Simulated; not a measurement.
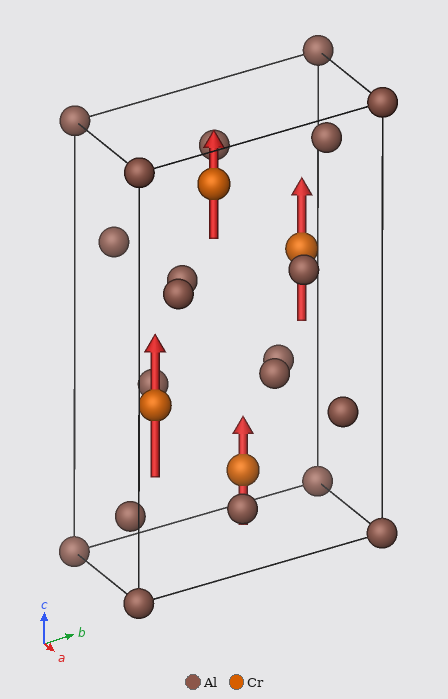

Shown here is a spheres-only view of the crystal, taken slightly off an axis. The parallelepiped is the simulation cell. Arrows are the site magnetic moments above 0.25 μB; longer means larger, and red and blue are up and down (without spin-orbit coupling the axis itself is arbitrary).

This is the state reached for Al₁₁Cr₄. Setup: DFT PBE, scalar-relativistic, plane waves, PAW; plane waves to 420 eV, 8×8×6 k-mesh, Gaussian smearing of 0.1 eV, collinear spins.

Classify the order and state the moments.

Answer. Ferromagnetic (within this cell). Site moments: 4 Cr +0.6 to +1.6 μB. The net spin moment of the whole cell is 4.5 μB.

The starting point was a structure listed in the Materials Project. The final geometry of a relaxation with DFT PBE, scalar-relativistic, plane waves, PAW is shown.

Timing: the PBE cell relaxation behind this (15 atoms in its input) needed 6.3 min of wall time on 4 threads of Intel Xeon 6975P-C (Granite Rapids), with a peak memory of 3.3 GiB. The host was shared with other jobs. The program was a development build.
